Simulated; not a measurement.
System: CrO₂, space group Cmcm (No. 63).

The given structure:
```xyz
6
Lattice="1.4319 -2.6135 0.0000 1.4319 2.6135 0.0000 0.0000 0.0000 10.7885" Properties=species:S:1:pos:R:3 pbc="T T T"
Cr    0.0000    0.0000    5.3942
Cr    0.0000    0.0000    0.0000
O     1.4319   -0.8577    6.3566
O     1.4319   -0.8577    9.8262
O     1.4319    0.8577    4.4319
O     1.4319    0.8577    0.9623
```

Method: several magnetic starts of one crystal ranked with cell and atoms relaxed in each order, signs over the magnetic atoms (u up, d down); plane-wave DFT of a periodic cell. Level: PBE.

cell charge 0 e; exact exchange fraction 0; dispersion correction none; potentials PAW default; wave cutoff 420 eV; k mesh 14x14x4; occupation rule Gaussian; occupation width 0.1 eV.

Key: 1 = non-magnetic; 2 = ferromagnetic; 3 = antiferromagnetic (signs ud).

What does the calculation give for the energy above the lowest of each magnetic start?

Among these starts the lowest are no. 2 and no. 3, which are equal within what the calculation resolves; no. 1 is 186 meV/atom higher.

```json
{"magnetic start": "no. 1", "energy above the lowest (meV/atom)": "186", "largest site moment (μB)": "0.000", "final order": "non-magnetic"}
{"magnetic start": "no. 2", "energy above the lowest (meV/atom)": "0", "largest site moment (μB)": "1.742", "final order": "ferromagnetic"}
{"magnetic start": "no. 3", "energy above the lowest (meV/atom)": "0", "largest site moment (μB)": "1.742", "final order": "antiferromagnetic"}
```

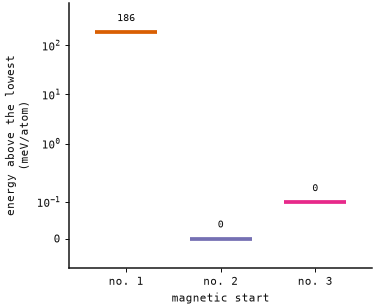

The energy axis is linear near zero and logarithmic beyond.

Time and hardware: 3 timed runs behind this (PBE cell relaxation; inputs of 6 atoms) took 98 s to 6.2 min of wall time each, on one thread of AMD EPYC 9R45 (Zen 5). Launch command: `dft run input.yaml --threads 1 --pin off --max-ram 2560MiB --backend cpu --events-out ev --progress --plain --runs-dir out`. The hosts were shared, and the program was a development build.
